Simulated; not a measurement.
## Geometry relaxation, with input and output: Zr₇Si₈O₃₂ (charge +1) (part 1 of 3)

Zr₇Si₈O₃₂ (defect cell, 47 atoms in the cell, total charge +1), computed with DFT PBE, scalar-relativistic, plane waves, PAW, spin-polarised.

The structure derives from a Materials Project entry. It belongs to a series of runs on one base structure; here: Zr vacancy (site a), charge +1, atoms relaxed at the host's cell, started again with a moment of 1 μB.

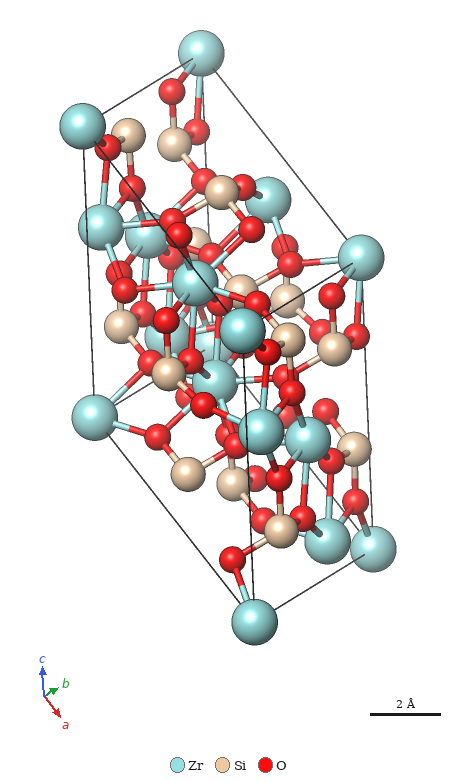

**Figure 1.** The structure as given in the input (ball-and-stick view of the cell of the calculation, seen slightly off an axis). An atom can appear more than once, as a periodic image.

The input
```yaml
crystal:
  lattice:
    - [0.0, 6.6775194981, -6.0234748228]
    - [-6.6775194981, 0.0, 6.0234748228]
    - [6.6775194981, 0.0, 6.0234748228]
  atoms:
    - { symbol: Zr, position: [0.0, 0.5, 0.5] }
    - { symbol: Zr, position: [0.5, 0.25, 0.75] }
    - { symbol: Zr, position: [0.0, 0.0, 0.0] }
    - { symbol: Zr, position: [0.5, 0.3788173366, 0.3764037995] }
    - { symbol: Zr, position: [-0.0024135372, 0.1211826634, 0.6211826634] }
    - { symbol: Zr, position: [0.5, 0.8764037995, 0.8788173366] }
    - { symbol: Zr, position: [0.0024135372, 0.6235962005, 0.1235962005] }
    - { symbol: Si, position: [0.5, 1.00136843, 0.50136843] }
    - { symbol: Si, position: [0.0, 0.75, 0.75] }
    - { symbol: Si, position: [0.5, 0.49863157, -0.00136843] }
    - { symbol: Si, position: [0.0, 0.25, 0.25] }
    - { symbol: Si, position: [1.0014976314, 0.8753536788, 0.3753536788] }
    - { symbol: Si, position: [0.5, 0.6246463212, 0.6261439526] }
    - { symbol: Si, position: [-0.0014976314, 0.3738560474, 0.8738560474] }
    - { symbol: Si, position: [0.5, 0.1261439526, 0.1246463212] }
    - { symbol: O, position: [0.2992671334, 0.8266476554, 0.3266476554], spin: 0.125 }
    - { symbol: O, position: [0.8158800342, 0.5676468115, 0.5689144469] }
    - { symbol: O, position: [0.3143966096, 0.3156312706, 0.8156312706] }
    - { symbol: O, position: [0.8158800342, 0.0689144469, 0.0676468115] }
    - { symbol: O, position: [-0.0046013241, 0.690695414, 0.3763273555] }
    - { symbol: O, position: [0.5, 0.4437757659, 0.6332632477] }
    - { symbol: O, position: [0.0046013241, 0.1952967381, 0.8809286796] }
    - { symbol: O, position: [0.5, 0.9435645573, 0.1222812805], spin: 0.125 }
    - { symbol: O, position: [0.9953986759, 0.8763273555, 0.190695414] }
    - { symbol: O, position: [0.5, 0.6222812805, 0.4435645573], spin: 0.125 }
    - { symbol: O, position: [0.0046013241, 0.3809286796, 0.6952967381] }
    - { symbol: O, position: [0.5, 0.1332632477, 0.9437757659] }
    - { symbol: O, position: [0.1841199658, 0.2517667773, 0.2530344126] }
    - { symbol: O, position: [0.7007328666, 0.0273805221, 0.5273805221], spin: 0.125 }
    - { symbol: O, position: [0.1841199658, 0.7530344126, 0.7517667773] }
    - { symbol: O, position: [0.6856033904, 0.501234661, 0.001234661] }
    - { symbol: O, position: [0.5, 0.1843687294, 0.498765339] }
    - { symbol: O, position: [1.0012676354, 0.9323531885, 0.7482332227] }
    - { symbol: O, position: [0.5, 0.6733523446, 0.9726194779], spin: 0.125 }
    - { symbol: O, position: [0.9987323646, 0.4310855531, 0.2469655874] }
    - { symbol: O, position: [0.1894874818, 0.0562242341, 0.5562242341] }
    - { symbol: O, position: [0.6856319415, 0.809304586, 0.8047032619] }
    - { symbol: O, position: [0.1787167232, 0.5564354427, 0.0564354427], spin: 0.125 }
    - { symbol: O, position: [0.6856319415, 0.3047032619, 0.309304586] }
    - { symbol: O, position: [0.8212832768, 0.8777187195, 0.3777187195], spin: 0.125 }
    - { symbol: O, position: [0.3143680585, 0.6236726445, 0.6190713204] }
    - { symbol: O, position: [0.8105125182, 0.3667367523, 0.8667367523] }
    - { symbol: O, position: [0.3143680585, 0.1190713204, 0.1236726445] }
    - { symbol: O, position: [0.0012676354, 0.2482332227, 0.4323531885] }
    - { symbol: O, position: [0.5, 0.998765339, 0.6843687294] }
    - { symbol: O, position: [0.9987323646, 0.7469655874, 0.9310855531] }
    - { symbol: O, position: [0.5, 0.4726194779, 0.1733523446], spin: 0.125 }
  host:
    lattice:
      - [-3.3387597491, 3.3387597491, 3.0117374114]
      - [3.3387597491, -3.3387597491, 3.0117374114]
      - [3.3387597491, 3.3387597491, -3.0117374114]
    atoms:
      - { symbol: Zr, position: [0.0, 0.0, 0.0] }
      - { symbol: Zr, position: [0.75, 0.25, 0.5] }
      - { symbol: Si, position: [0.5, 0.5, 0.0] }
      - { symbol: Si, position: [0.25, 0.75, 0.5] }
      - { symbol: O, position: [0.1359051605, 0.3196650584, 0.8162401022] }
      - { symbol: O, position: [0.0696650584, 0.7534249562, 0.6837598978] }
      - { symbol: O, position: [0.0696650584, 0.3859051605, 0.3162401022] }
      - { symbol: O, position: [0.5034249562, 0.3196650584, 0.1837598978] }
      - { symbol: O, position: [0.6803349416, 0.4965750438, 0.8162401022] }
      - { symbol: O, position: [0.6140948395, 0.9303349416, 0.6837598978] }
      - { symbol: O, position: [0.2465750438, 0.9303349416, 0.3162401022] }
      - { symbol: O, position: [0.6803349416, 0.8640948395, 0.1837598978] }
total_charge: 1
basis:
  ecutwfc: 420
  xc_grid: 2
kpoints:
  mp_grid: { grid: [2, 2, 2], shift: [0.5, 0.5, 0.5] }
hamiltonian:
  xc: pbe
scf:
  occupations: { method: gaussian, width: 0.01 }
output:
  forces: true
  stress: false
  eigenvalues: true
  populations: true
  charged_corrections:
    defect_position: [0.5, 0.75, 0.25]
    epsilon: [[13.9347, 0.0, 0.0], [0.0, 13.9347, 0.0], [0.0, 0.0, 12.8306]]
  write_density: true
  write_potential: true
  elf: true
  volumetric_format: npy
magnetization:
  spin_polarized: true
relax:
  adjacent_minimum: "off"
  f_tol: 0.025
  max_steps: 45
```

Hardware: 4 threads of Arm Neoverse V2, 24 GiB of memory available, shared host.

Run as:
```bash
dft run input.yaml --threads 4 --pin off --max-ram 10240MiB --backend cpu --events-out ev --progress --plain --runs-dir out
```

Output
```
Engine: dft, aarch64-unknown-linux-gnu
Pseudopotentials: kind: paw
Pseudopotential: Zr, paw, valence charge 12, recommended cutoff 420 eV (normal), Zr.paw
Pseudopotential: Si, paw, valence charge 4, recommended cutoff 420 eV (normal), Si.paw
Pseudopotential: O, paw, valence charge 6, recommended cutoff 420 eV (normal), O.paw
Functional definition: PBE
  parameter kappa = 0.804
  parameter beta = 0.06672455060314922
  exchange = pbe_x(kappa = kappa, mu = beta*pi^2/3)
  correlation = pbe_c(beta = beta)
Crystal: 47 atoms, lattice volume = 537.165 Å³
Basis set: ecut = 420 eV, 10469 PW (Γ), exchange–correlation on 128×128×128 points (8 copies of the dense FFT grid, shifted against one another)
Bands: 201, of which v1, the nominal top of the filled ones, is band 154 counted from 1 (153 counted from 0)
Symmetry: 8 space group operations
Space group: I-42m (ITA 121), of the structure as read, at distance tolerance 8.1e-5 Å
Magnetic group: BNS 121.327 (UNI 987), of the structure as read, at distance tolerance 8.1e-5 Å
k-points: 3 of 8 (time reversal used)
Non-local potential: Zr, projectors of the file, l = 0: 3, l = 1: 2, l = 2: 2, l = 3: 2
Non-local potential: Si, projectors of the file, l = 0: 2, l = 1: 2, l = 2: 2
Non-local potential: O, projectors of the file, l = 0: 2, l = 1: 2, l = 2: 1
PAW form: soft (Blöchl's): semilocal exchange-correlation on the pseudo side does not see the compensation charge
PAW one-centre angular grid: Zr, 590 points (default); XC on 64 Gauss nodes
PAW one-centre angular grid: Si, 110 points (default); XC on 64 Gauss nodes
PAW one-centre angular grid: O, 110 points (default); XC on 64 Gauss nodes
Initial density: superposition of atomic densities (chi_scale 0.1, normalization cell, long waves kept (reshape's long-wave potential 0.30 eV rms))
Starting moments: Σ|m| = 1 μB on 8 of 47 sites
Initial wavefunctions: pseudopotential atomic-orbital guess
Functional: x = pbe(κ = 0.804, μ = 0.2195149727645171), c = pbe(β = 0.06672455060314922)
SCF iter   1: F=—  HF=-52599.958452 eV  |F-HF|=—  |Δ(HF+E_count)|=         —  Δρ=5.65e-2 (↑4.85e-2 ↓5.65e-2)  dr2=8.91e1  dr2_m=1.15e0  M=3.908 μB ∫|m|=3.909 μB  β_m=0.30  ethr=3.10e-3  ⟨swp⟩=6.0  Hψ=4598  notcnv=0  defer=184
Mixer restart at iter 1: flushing history
preconditioner: auto → Resta (q_TF=auto, 2.485 Å⁻¹)  ε∞=5.1  [insulator: Δε(μ)=0.014 eV  Ē_g=12.561 eV  σ=0.010 eV  W_gap=0.66  n_scr=152 (ndim 8)  ℏωp=25.4 eV  f_vac=0.005  D(μ)=44.18/eV (n_scr^D=518)  ε∞_Penn≈5.1]
spin=Collinear: Resta preconditioning applied to the charge; magnetization (m = ρ↑ − ρ↓) channel mixes plain (no charge-response kernel on spin).
SCF iter   2: F=—  HF=-52584.622539 eV  |F-HF|=—  |Δ(HF+E_count)|=    1.53e1  Δρ=3.30e-2 (↑3.11e-2 ↓3.30e-2)  dr2=2.86e1  dr2_m=1.27e0  M=5.000 μB ∫|m|=5.007 μB  β_m=0.46  ethr=3.10e-3  ⟨swp⟩=2.0  Hψ=2104  notcnv=0  defer=244
SCF iter   3: F=—  HF=-52587.622155 eV  |F-HF|=—  |Δ(HF+E_count)|=    3.00e0  Δρ=1.32e-2 (↑1.25e-2 ↓1.32e-2)  dr2=2.67e0  dr2_m=9.78e-2  M=5.000 μB ∫|m|=5.197 μB  β_m=0.59  ethr=3.10e-3  ⟨swp⟩=2.7  Hψ=2053  notcnv=0  defer=244
SCF iter   4: F=—  HF=-52590.380804 eV  |F-HF|=—  |Δ(HF+E_count)|=    2.76e0  Δρ=6.72e-3 (↑4.66e-3 ↓6.72e-3)  dr2=5.94e-1  dr2_m=4.53e-2  M=5.000 μB ∫|m|=5.366 μB  β_m=0.79  ethr=8.71e-4  ⟨swp⟩=2.0  Hψ=1903  notcnv=0  defer=244
SCF iter   5: F=—  HF=-52590.523835 eV  |F-HF|=—  |Δ(HF+E_count)|=   1.43e-1  Δρ=3.68e-3 (↑2.48e-3 ↓3.68e-3)  dr2=1.66e-1  dr2_m=4.71e-3  M=5.000 μB ∫|m|=5.482 μB  β_m=0.74  ethr=1.94e-4  ⟨swp⟩=2.7  Hψ=2099  notcnv=0  defer=240
SCF iter   6: F=—  HF=-52590.525011 eV  |F-HF|=—  |Δ(HF+E_count)|=         —  Δρ=1.91e-3 (↑1.06e-3 ↓1.91e-3)  dr2=3.59e-2  dr2_m=1.94e-3  M=5.000 μB ∫|m|=5.498 μB  β_m=0.74  ethr=5.39e-5  ⟨swp⟩=2.0  Hψ=1994  notcnv=0  defer=240
Mixer restart at iter 6: flushing history
SCF iter   7: F=—  HF=-52590.551909 eV  |F-HF|=—  |Δ(HF+E_count)|=   2.69e-2  Δρ=7.52e-4 (↑7.05e-4 ↓7.52e-4)  dr2=4.99e-3  dr2_m=8.89e-4  M=5.000 μB ∫|m|=5.499 μB  β_m=0.73  ethr=1.17e-5  ⟨swp⟩=2.7  Hψ=2013  notcnv=0  defer=240
SCF iter   8: F=—  HF=-52590.552173 eV  |F-HF|=—  |Δ(HF+E_count)|=   2.63e-4  Δρ=3.52e-4 (↑1.97e-4 ↓3.52e-4)  dr2=1.46e-3  dr2_m=1.91e-4  M=5.000 μB ∫|m|=5.499 μB  β_m=0.86  ethr=1.63e-6  ⟨swp⟩=2.0  Hψ=1952  notcnv=0  defer=240
SCF iter   9: F=—  HF=-52590.552406 eV  |F-HF|=—  |Δ(HF+E_count)|=   2.34e-4  Δρ=1.06e-4 (↑9.03e-5 ↓1.06e-4)  dr2=1.84e-4  dr2_m=3.84e-6  M=5.000 μB ∫|m|=5.498 μB  β_m=0.83  ethr=4.77e-7  ⟨swp⟩=2.0  Hψ=1737  notcnv=0  defer=240
SCF iter  10: F=—  HF=-52590.552492 eV  |F-HF|=—  |Δ(HF+E_count)|=   8.61e-5  Δρ=4.93e-5 (↑4.33e-5 ↓4.93e-5)  dr2=4.55e-5  dr2_m=7.94e-7  M=5.000 μB ∫|m|=5.499 μB  β_m=0.92  ethr=5.99e-8  ⟨swp⟩=2.0  Hψ=1708  notcnv=0  defer=240
SCF iter  11: F=—  HF=-52590.552521 eV  |F-HF|=—  |Δ(HF+E_count)|=   2.89e-5  Δρ=4.18e-5 (↑2.02e-5 ↓4.18e-5)  dr2=2.16e-5  dr2_m=8.89e-7  M=5.000 μB ∫|m|=5.499 μB  β_m=0.78  ethr=1.48e-8  ⟨swp⟩=2.0  Hψ=1934  notcnv=0  defer=240
SCF iter  12: F=-52590.552520 eV  HF=-52590.552521 eV  |F-HF|=4.70e-7  |Δ(HF+E_count)|=   6.83e-7  Δρ=9.18e-6 (↑2.18e-6 ↓9.18e-6)  dr2=7.17e-7  dr2_m=1.04e-7  M=5.000 μB ∫|m|=5.499 μB  ethr=5.09e-9  ⟨swp⟩=18.7  Hψ=10820  notcnv=0
SCF 1 converged in 12 iterations: F = -52590.552520 eV  dr2 = 7.17e-7
  greatest PAW one-centre occupation: 0.995 electrons in one spin orbital (limit 2), on the Zr atom at site 1 (counted from 0), in its partial waves of l = 0
relax step   1: F+E_penalty+E_count = -52590.55252019 eV  Δ(F+E_penalty+E_count) = +0.000e0 eV  max|allowed force component| = 1.437e-2 eV/Å  Δτ_max = 0.0000 Å  (12 SCF iters, dr2 threshold 1.56e-5 eV, accepted)
Initial density: handed on by an earlier stage of this run
Starting moments: Σ|m| = 1 μB on 8 of 47 sites; this step starts from the density that it was given
Initial wavefunctions: those handed on with the density
iter 1 solved again at ethr=5.82e-11 eV; its pass at ethr=3.10e-3 eV (dr2=1.79e-7 eV) is discarded
SCF iter   1: F=—  HF=-52590.552521 eV  |F-HF|=—  |Δ(HF+E_count)|=         —  Δρ=4.27e-6 (↑2.28e-6 ↓4.27e-6)  dr2=1.79e-7  dr2_m=2.56e-8  M=5.000 μB ∫|m|=5.499 μB  β_m=0.65  ethr=5.82e-11  ⟨swp⟩=1.0  Hψ=2832  notcnv=0
preconditioner: auto → Resta (q_TF=auto, 2.485 Å⁻¹)  ε∞=4.0  [insulator: Δε(μ)=0.094 eV  Ē_g=15.758 eV  σ=0.010 eV  W_gap=0.50  n_scr=152 (ndim 8)  ℏωp=27.4 eV  f_vac=0.024  D(μ)=28.22/eV (n_scr^D=272)  ε∞_Penn≈4.0]
spin=Collinear: Resta preconditioning applied to the charge; magnetization (m = ρ↑ − ρ↓) channel mixes plain (no charge-response kernel on spin).
SCF iter   2: F=—  HF=-52590.552521 eV  |F-HF|=—  |Δ(HF+E_count)|=   5.76e-8  Δρ=1.95e-6 (↑1.71e-6 ↓1.95e-6)  dr2=4.76e-8  dr2_m=6.53e-9  M=5.000 μB ∫|m|=5.499 μB  β_m=0.65  ethr=5.82e-11  ⟨swp⟩=2.0  Hψ=1651  notcnv=0
SCF iter   3: F=-52590.552521 eV  HF=-52590.552521 eV  |F-HF|=8.56e-9  |Δ(HF+E_count)|=   2.35e-8  Δρ=1.43e-6 (↑6.99e-7 ↓1.43e-6)  dr2=2.12e-8  dr2_m=1.71e-9  M=5.000 μB ∫|m|=5.499 μB  ethr=1.55e-11  ⟨swp⟩=5.0  Hψ=6564  notcnv=0
SCF 2 converged in 3 iterations: F = -52590.552521 eV  dr2 = 2.12e-8
relax step   2: F+E_penalty+E_count = -52590.55252067 eV  Δ(F+E_penalty+E_count) = -4.775e-7 eV  max|allowed force component| = 1.429e-2 eV/Å  Δτ_max = 0.0000 Å  (3 SCF iters, accepted)
```

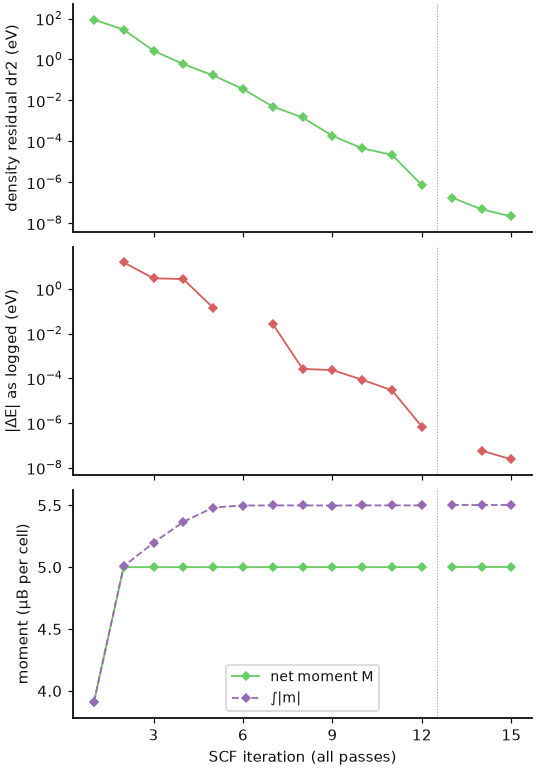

**Figure 2.** Convergence of the self-consistent field: density residual dr2, size of the energy change and magnetic moment against the SCF iteration. The dotted lines part the SCF passes of the relaxation: geometry steps, rejected trials and re-solves on a re-selected basis. The passes take 12 and 3 iterations. The net moment goes from 3.9 to 5.0 μB per cell.

```
SCF converged after 3 iterations
Magnetization: 5.0000 μB (156.0000 up, 151.0000 down)
Absolute magnetization: 5.4991 μB (∫|ρ↑−ρ↓|, with the PAW one-centre terms)
Spin contamination: 0.0163 ħ² per cell (⟨S²⟩ above its minimum at these occupations)
Per-site moments (μB) at R_I (Å): [(-0.004670978062754541, 0.8841086769208234), (-0.006672363966806855, 0.8764576193664338), (-0.004670978062754522, 0.8841086769208234), (-0.010228402925631284, 0.8615565426374976), (-0.010228402925631187, 0.8615565426374985), (-0.010228402925631137, 0.861556542637497), (-0.010228402925631099, 0.8615565426374979), (-0.004891347080276985, 0.6650110712558549), (-0.0005674953035279428, 0.6750797636498652), (-0.004891347080277041, 0.6650110712558553), (-0.0005674953035279372, 0.675079763649866), (-0.002976729068764724, 0.6741739090384733), (-0.002976729068764573, 0.6741739090384736), (-0.002976729068764598, 0.6741739090384735), (-0.002976729068764623, 0.6741739090384733), (0.27384703472183886, 0.6650110712558549), (0.03757265315612073, 0.6750797636498652), (0.08293825431566937, 0.6799092997509254), (0.03757265315612071, 0.675079763649866), (0.08512316472066646, 0.6755927319405023), (0.06587302106822696, 0.6741739090384736), (0.08512316472066636, 0.6755927319405015), (0.322080958607828, 0.6764433171353431), (0.08512316472066629, 0.675592731940502), (0.32208095860782715, 0.6764433171353422), (0.08512316472066618, 0.6755927319405011), (0.06587302106822675, 0.6741739090384733), (0.03757265315612063, 0.6750797636498661), (0.2738470347218385, 0.6650110712558549), (0.037572653156120746, 0.6750797636498658), (0.08293825431566926, 0.6799092997509248), (0.0829382543156694, 0.6799092997509254), (0.03757265315612081, 0.675079763649867), (0.273847034721839, 0.6650110712558553), (0.037572653156120676, 0.6750797636498661), (0.06587302106822687, 0.6741739090384733), (0.08512316472066629, 0.675592731940502), (0.32208095860782743, 0.6764433171353433), (0.0851231647206663, 0.6755927319405024), (0.32208095860782787, 0.6764433171353428), (0.08512316472066646, 0.6755927319405016), (0.06587302106822691, 0.6741739090384735), (0.08512316472066642, 0.6755927319405015), (0.037572653156120614, 0.675079763649866), (0.08293825431566934, 0.6799092997509247), (0.03757265315612078, 0.675079763649867), (0.2738470347218388, 0.6650110712558555)]
Free energy (F): -52590.552521 eV
Harris-Foulkes:  -52590.552521 eV  (|F-HF|=8.56e-9)
Internal energy: -52590.551110 eV  (E = F + TS)
E sigma→0 (E₀):  -52590.551815 eV
Entropy (-TS):   -0.001411 eV (-0.030 meV/atom)
Fermi energy:    6.710903 eV
--- Per-component energies (eV) ---
  E_band       = -1289.254899
  E_kinetic    = 8324.892344
  E_local      = -17755.021490  (includes V_loc(G=0)·N_el)
  E_nonlocal   = 2256.890258
  E_hartree    = 6170.799092
  E_xc         = -3945.074672
  E_vxc        = -4737.321191  (∫ρ·V_xc dr)
  E_paw        = -29836.462388  (= ΣΔE_a)
  E_vpaw       = -1720.369594  (= ΣTr[D̂ρ^β])
  E_aug_tail   = 0.079212  (compensation charges beyond the density's cutoff)
  E_ewald      = -17806.653466
  E_smearing   = -0.001411  (= −TS)
  E_closure    = 0.000000  (closes the sum)
  E_deformation_potential = 16.369625  (in the stress; not in F)
  Σ components = -52590.552521   (vs F -52590.552521, Δ=0.00e0)
```

The PBE relaxation behind this (47 atoms in its input) needed 92 s (wall time) on 4 threads of Arm Neoverse V2. The machine was shared, and the program was a development build.
